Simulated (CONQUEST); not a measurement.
**Geometry relaxation, with input and output: SnO₂ (part 2 of 2)**

Continued. System: SnO₂ (Pnnm, 6 atoms in the cell). Method: Kohn-Sham DFT of a periodic cell, OLYP, PseudoDojo NC PBE, spin-polarised (CONQUEST 1.3); 5×3×3 k-mesh, methfessel-paxton of 0.2 eV, collinear spins. The structure derives from an entry of the Crystallography Open Database. It belongs to a series of runs on one base structure; here: edges of the box strained at random at fixed volume.

Geometry of the input (Å; fractional positions):
```
3.1132  0.0000  0.0000
0.0000  4.7345  0.0000
0.0000  0.0000  4.8532
Sn 0.5000  0.5000  0.5000
Sn 0.0000  0.0000  0.0000
O  0.5000  0.1929  0.1929
O  0.0000  0.6929  0.3071
O  0.5000  0.8071  0.8071
O  0.0000  0.3071  0.6929
```

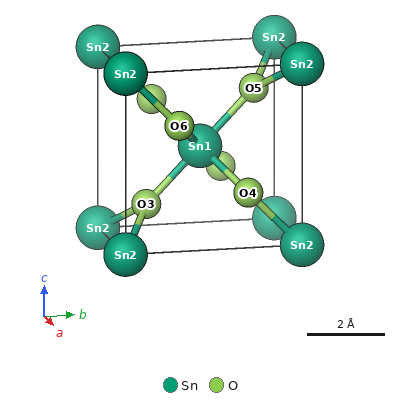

The geometry at step 3 of the log (ball-and-stick view of the cell of the calculation, seen slightly off an axis; atoms are numbered from 1 in the order of the input).

### What the program printed, continued
```
      Atomic coordinates (a0)
         Atom         X         Y         Z  Species
            1    2.9415    4.4734    4.5856        1
            2   -0.0000   -0.0000   -0.0000        2
            3    2.9415    1.7488    1.7901        3
            4   -0.0000    6.2223    2.7954        3
            5    2.9415    7.1981    7.3810        3
            6    0.0000    2.7246    6.3757        3
    sqnm: search direction has magnitude          0.00981861

    GeomOpt - Iter:    3 MaxF:   0.00414509 Ha/a0 E:    -224.29107496 Ha dE:    -0.00016859 Ha

    Force Residual:              0.00448245 Ha/a0
    Maximum force:               0.00414509 Ha/a0
    Force tolerance:             0.00100000 Ha/a0
    Energy change:              -0.00016859 Ha
      single_step: initial energy is      -224.291075 Ha
      PulayMixSC: Starting Pulay mixing, A_up =  0.300 A_dn =  0.300
      PulayMixSC: Spin populations are to be relaxed.
          Harris-Foulkes Energy            :      -224.291258119781560 Ha
          Free Energy (E-TS)               :      -224.291240064735831 Ha
      PulayMixSC: Pulay iteration     1 residual:              0.46851E-04
          Harris-Foulkes Energy            :      -224.291252875389006 Ha
          Free Energy (E-TS)               :      -224.291236566853172 Ha
      PulayMixSC: Pulay iteration     2 residual:              0.30113E-04
          Harris-Foulkes Energy            :      -224.291248900879083 Ha
          Free Energy (E-TS)               :      -224.291234482728242 Ha
      PulayMixSC: Pulay iteration     3 residual:              0.51414E-05
          Harris-Foulkes Energy            :      -224.291249024924980 Ha
          Free Energy (E-TS)               :      -224.291234196575658 Ha
      PulayMixSC: Pulay iteration     4 residual:              0.14365E-05
          Harris-Foulkes Energy            :      -224.291249276870587 Ha
          Free Energy (E-TS)               :      -224.291234433078642 Ha
      PulayMixSC: Pulay iteration     5 residual:              0.64102E-07
      PulayMixSC: Reached SCF tolerance of  0.64102E-07 after      5 iterations
      | Number of electrons (u/d)=        25.999998       25.999998
      | GS Energy with kT -> 0   =      -224.291238144026636 Ha
      | Free Energy as E-TS      =      -224.291234433078642 Ha
      |* Harris-Foulkes energy   =      -224.291249276870587 Ha
      |* DFT total energy        =      -224.291249276850436 Ha
      get_E_and_F: Change in energy during last step of electronic optimisation: -0.25195E-06

      force: Forces on atoms (Ha/a0)
      force:  Atom   X              Y              Z
      force:     1  -0.0000000881  -0.0000000078  -0.0000021277
      force:     2  -0.0000000000  -0.0000000001  -0.0000000191
      force:     3  -0.0000000000   0.0014120862   0.0007564206
      force:     4  -0.0000000000   0.0014120923  -0.0007564264
      force:     5   0.0000000000  -0.0014120913  -0.0007564244
      force:     6   0.0000000000  -0.0014120852   0.0007564186

      force: Maximum force :        0.00141209(Ha/a0) on atom         4 in y direction
      force: Force Residual:        0.00130797 Ha/a0
      force: Total stress:        -44.04246339     0.00000000    -0.00000000 GPa
                            -0.00000009   -19.78772479    -0.00000001
                            -0.00000000    -0.00000000   -18.31638752
      force: Average pressure:     27.38219190 GPa

      Simulation cell dimensions:     5.8831 a0 x     8.9469 a0 x     9.1712 a0

      Atomic coordinates (a0)
         Atom         X         Y         Z  Species
            1    2.9415    4.4734    4.5856        1
            2    0.0000    0.0000    0.0000        2
            3    2.9415    1.7546    1.8007        3
            4    0.0000    6.2280    2.7849        3
            5    2.9415    7.1923    7.3705        3
            6   -0.0000    2.7189    6.3863        3
    sqnm: search direction has magnitude          0.01007231

    GeomOpt - Iter:    4 MaxF:   0.00141209 Ha/a0 E:    -224.29124928 Ha dE:    -0.00017431 Ha

    Force Residual:              0.00130797 Ha/a0
    Maximum force:               0.00141209 Ha/a0
    Force tolerance:             0.00100000 Ha/a0
    Energy change:              -0.00017431 Ha
      single_step: initial energy is      -224.291249 Ha
      PulayMixSC: Starting Pulay mixing, A_up =  0.300 A_dn =  0.300
      PulayMixSC: Spin populations are to be relaxed.
          Harris-Foulkes Energy            :      -224.291283192402034 Ha
          Free Energy (E-TS)               :      -224.291262349270511 Ha
      PulayMixSC: Pulay iteration     1 residual:              0.24631E-04
          Harris-Foulkes Energy            :      -224.291281795349676 Ha
          Free Energy (E-TS)               :      -224.291261627995226 Ha
      PulayMixSC: Pulay iteration     2 residual:              0.15602E-04
          Harris-Foulkes Energy            :      -224.291280573052205 Ha
          Free Energy (E-TS)               :      -224.291261117586117 Ha
      PulayMixSC: Pulay iteration     3 residual:              0.21458E-05
          Harris-Foulkes Energy            :      -224.291280846231416 Ha
          Free Energy (E-TS)               :      -224.291261141165592 Ha
      PulayMixSC: Pulay iteration     4 residual:              0.64116E-06
      PulayMixSC: Reached SCF tolerance of  0.64116E-06 after      4 iterations
      | Number of electrons (u/d)=        25.999997       25.999997
      | GS Energy with kT -> 0   =      -224.291266067432048 Ha
      | Free Energy as E-TS      =      -224.291261141165592 Ha
      |* Harris-Foulkes energy   =      -224.291280846231416 Ha
      |* DFT total energy        =      -224.291280845434216 Ha
      get_E_and_F: Change in energy during last step of electronic optimisation: -0.27318E-06

      force: Forces on atoms (Ha/a0)
      force:  Atom   X              Y              Z
      force:     1  -0.0000004219  -0.0000000130  -0.0000014108
      force:     2  -0.0000000151  -0.0000000036  -0.0000024012
      force:     3   0.0000000002   0.0001292442  -0.0001495220
      force:     4  -0.0000000180   0.0001295618   0.0001491930
      force:     5  -0.0000000001  -0.0001295636   0.0001492477
      force:     6  -0.0000000180  -0.0001292460  -0.0001495766

      force: Maximum force :        0.00014958(Ha/a0) on atom         6 in z direction
      force: Force Residual:        0.00016138 Ha/a0
      force: Total stress:        -43.64475289     0.00000004     0.00000007 GPa
                             0.00000022   -19.87898316    -0.00000000
                             0.00000001    -0.00000000   -18.23954036
      force: Average pressure:     27.25442547 GPa

      Simulation cell dimensions:     5.8831 a0 x     8.9469 a0 x     9.1712 a0

      Atomic coordinates (a0)
         Atom         X         Y         Z  Species
            1    2.9415    4.4734    4.5856        1
            2   -0.0000   -0.0000   -0.0000        2
            3    2.9415    1.7660    1.7959        3
            4   -0.0000    6.2394    2.7897        3
            5    2.9415    7.1809    7.3752        3
            6    0.0000    2.7075    6.3815        3
    sqnm: search direction has magnitude          0.00682337

    GeomOpt - Iter:    5 MaxF:   0.00014958 Ha/a0 E:    -224.29128085 Ha dE:    -0.00003157 Ha

    Force Residual:              0.00016138 Ha/a0
    Maximum force:               0.00014958 Ha/a0
    Force tolerance:             0.00100000 Ha/a0
    Energy change:              -0.00003157 Ha

    GeomOpt converged in    5 iterations
    sqnm: maximum force below threshold:      0.00015 Ha/a0

    BIBLIOGRAPHY: Please consider citing the following references in the conquest.bib file

    CONQUEST:         Bowler2002pt, Miyazaki2004, Nakata2020
    Basis:            Bowler2019
    DM:               Bowler:2006xr
    Pseudopotentials: Hamann2013, Bowler2019
    XC references from LibXC:
      C. Lee, W. Yang, and R. G. Parr.,  Phys. Rev. B 37, 785 (1988)

    Warnings written to file Conquest_warnings; please check
```

### File coords.dat
```
    5.8830594664     0.0000000000     0.0000000000
    0.0000000000     8.9468988884     0.0000000000
    0.0000000000     0.0000000000     9.1711715849
6
  2.9415297332   4.4734494442   4.5855857924 1 T T T
  0.0000000000   0.0000000000   0.0000000000 2 T T T
  2.9415297332   1.7258567956   1.7691189987 3 T T T
  0.0000000000   6.1993062398   2.8164667937 3 T T T
  2.9415297332   7.2210420928   7.4020525862 3 T T T
  0.0000000000   2.7475926486   6.3547047912 3 T T T
```

### File coord_next.dat
```
      5.88305946639999977      0.00000000000000000      0.00000000000000000
      0.00000000000000000      8.94689888839999981      0.00000000000000000
      0.00000000000000000      0.00000000000000000      9.17117158489999973
       6
      2.94152961593784568      4.47344943002013018      4.58558305950752221     1  T  T  T
     -0.00000000000775008     -0.00000000020125071     -0.00000003235414697     2  T  T  T
      2.94152973319236288      1.76595291079090977      1.79593067373691828     3  T  T  T
     -0.00000000001897526      6.23940236740015663      2.78965510698526487     3  T  T  T
      2.94152973320857969      7.18094596765610582      7.37524090312620206     3  T  T  T
      0.00000000002034313      2.70749653593711592      6.38151646236972248     3  T  T  T
```

### Trajectory as extended XYZ (Å, eV, eV/Å), 6 frames, from step=0 to step=5
```
6
Lattice="3.1132 0.0000 0.0000 0.0000 4.7345 0.0000 0.0000 0.0000 4.8532" Properties=species:S:1:pos:R:3:forces:R:3 step=0 energy=-6103.23431
Sn    1.5566    2.3672    2.4266    0.0000   0.0000   0.0000
Sn    0.0000    0.0000    0.0000    0.0000   0.0000   0.0000
O     1.5566    0.9133    0.9362    0.0000   0.6023   0.5519
O     0.0000    3.2805    1.4904    0.0000   0.6023  -0.5519
O     1.5566    3.8212    3.9170    0.0000  -0.6023  -0.5519
O     0.0000    1.4540    3.3628    0.0000  -0.6023   0.5519
6
Lattice="3.1132 0.0000 0.0000 0.0000 4.7345 0.0000 0.0000 0.0000 4.8532" Properties=species:S:1:pos:R:3:forces:R:3 step=1 energy=-6103.25755
Sn    1.5566    2.3672    2.4266    0.0000   0.0000   0.0000
Sn    0.0000    0.0000    0.0000    0.0000   0.0000   0.0000
O     1.5566    0.9195    0.9419    0.0000   0.4004   0.3728
O     0.0000    3.2867    1.4847    0.0000   0.4004  -0.3728
O     1.5566    3.8150    3.9113    0.0000  -0.4004  -0.3728
O     0.0000    1.4478    3.3684    0.0000  -0.4004   0.3728
6
Lattice="3.1132 0.0000 0.0000 0.0000 4.7345 0.0000 0.0000 0.0000 4.8532" Properties=species:S:1:pos:R:3:forces:R:3 step=2 energy=-6103.26649
Sn    1.5566    2.3672    2.4266    0.0000   0.0000   0.0000
Sn    0.0000    0.0000    0.0000    0.0000   0.0000   0.0000
O     1.5566    0.9229    0.9450    0.0000   0.2956   0.2646
O     0.0000    3.2901    1.4815    0.0000   0.2956  -0.2646
O     1.5566    3.8116    3.9081    0.0000  -0.2956  -0.2646
O     0.0000    1.4443    3.3716    0.0000  -0.2956   0.2646
6
Lattice="3.1132 0.0000 0.0000 0.0000 4.7345 0.0000 0.0000 0.0000 4.8532" Properties=species:S:1:pos:R:3:forces:R:3 step=3 energy=-6103.27107
Sn    1.5566    2.3672    2.4266    0.0000   0.0000   0.0000
Sn    0.0000    0.0000    0.0000    0.0000   0.0000   0.0000
O     1.5566    0.9254    0.9473    0.0000   0.2131   0.1851
O     0.0000    3.2927    1.4793    0.0000   0.2131  -0.1851
O     1.5566    3.8091    3.9059    0.0000  -0.2131  -0.1851
O     0.0000    1.4418    3.3739    0.0000  -0.2131   0.1851
6
Lattice="3.1132 0.0000 0.0000 0.0000 4.7345 0.0000 0.0000 0.0000 4.8532" Properties=species:S:1:pos:R:3:forces:R:3 step=4 energy=-6103.27582
Sn    1.5566    2.3672    2.4266    0.0000   0.0000  -0.0001
Sn    0.0000    0.0000    0.0000    0.0000   0.0000   0.0000
O     1.5566    0.9285    0.9529    0.0000   0.0726   0.0389
O     0.0000    3.2957    1.4737    0.0000   0.0726  -0.0389
O     1.5566    3.8060    3.9003    0.0000  -0.0726  -0.0389
O     0.0000    1.4388    3.3795    0.0000  -0.0726   0.0389
6
Lattice="3.1132 0.0000 0.0000 0.0000 4.7345 0.0000 0.0000 0.0000 4.8532" Properties=species:S:1:pos:R:3:forces:R:3 step=5 energy=-6103.27668
Sn    1.5566    2.3672    2.4266    0.0000   0.0000  -0.0001
Sn    0.0000    0.0000    0.0000    0.0000   0.0000  -0.0001
O     1.5566    0.9345    0.9504    0.0000   0.0066  -0.0077
O     0.0000    3.3018    1.4762    0.0000   0.0067   0.0077
O     1.5566    3.8000    3.9028    0.0000  -0.0067   0.0077
O     0.0000    1.4327    3.3770    0.0000  -0.0066  -0.0077
```

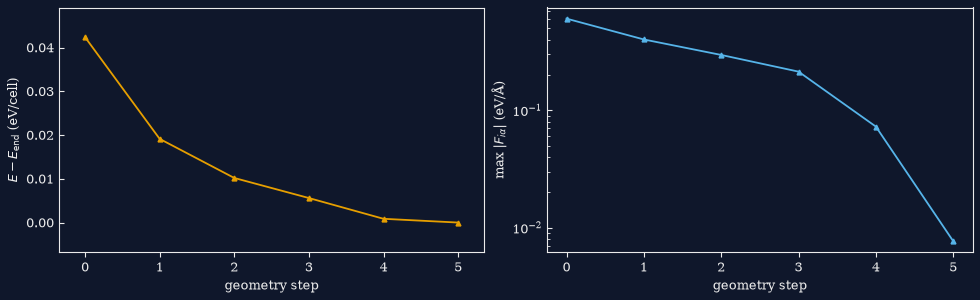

Progress of the relaxation, step by step (steps are counted from 0).

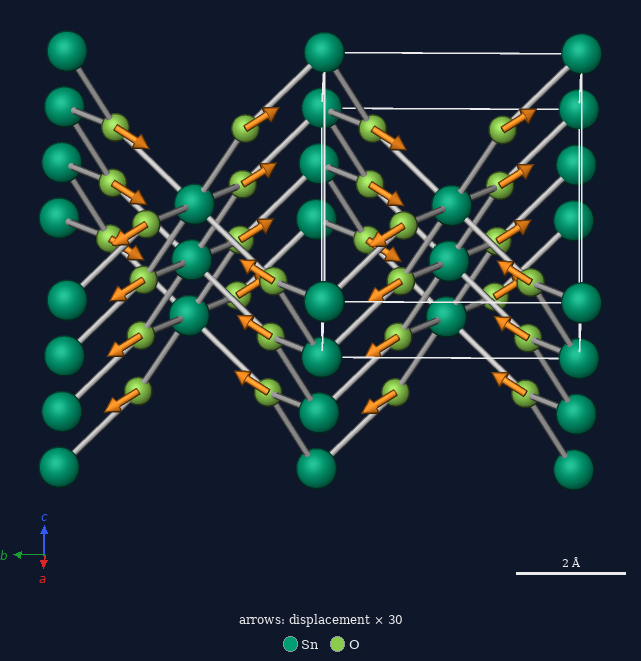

The starting structure with the displacements as orange arrows, magnified 30 times (ball-and-stick view of the cell of the calculation, repeated 3 × 2 × 1, seen at an oblique angle). The largest moves, 0.026 Å, are those of O3, O4, O5 and O6. Sn stays in place. The cell stays as it was. Among the contacts that change: Sn1–O3 2.082 → 2.057 Å, Sn1–O4 2.033 → 2.049 Å. The space group stays Pnnm (No. 58). The energy falls by 42.4 meV per cell of the calculation in 5 geometry steps. Largest force component: 0.6 eV/Å at the start, 0.0077 eV/Å at the end. (Atoms are counted from 1 in the order of the input.)

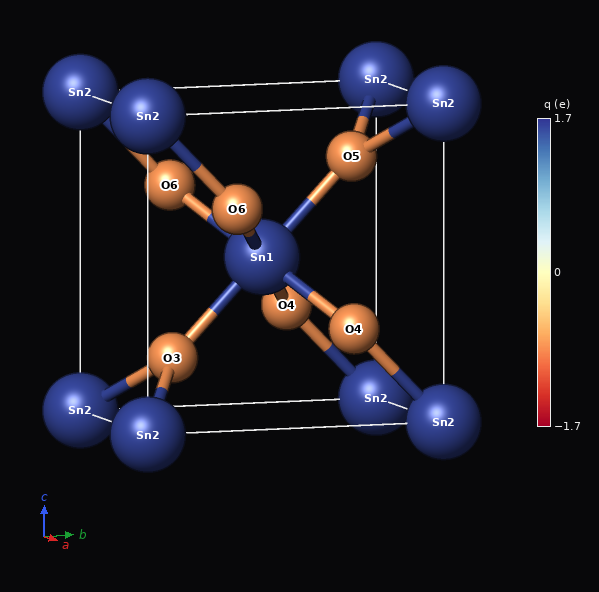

Mulliken charges, as the colour of each atom (ball-and-stick view of the cell of the calculation, seen slightly off an axis; atoms are numbered from 1 in the order of the input). By element: Sn +1.59 and O −0.80 e.

### Results in brief

| quantity | value |
| --- | --- |
| outcome | converged |
| space group (tolerance 0.01 Å) | Pnnm (58) |
| electrons treated | 52 |
| free energy | −6103.2761 eV |
| Fermi energy | −5.286 eV |
| gap on the k-point mesh | 0.42 eV |
| net moment of the cell | 0.00 μB |
| pressure | 27.25 GPa |
| final volume | 71.53 Å³ |
| largest force (length of the vector) at the end | 0.010 eV/Å |
| final cell | a = 3.113 Å, b = 4.734 Å, c = 4.853 Å, α = 90.00°, β = 90.00°, γ = 90.00° |

Further notes kept with the run: read_and_write: Functional in input file differs to pseudopotential but proceeding: -110131 101. Points of doubt noted for this run: potential of other functional; small atomic basis.

Hardware: one thread of AMD EPYC 9R45 (Zen 5). The host was shared with other jobs.
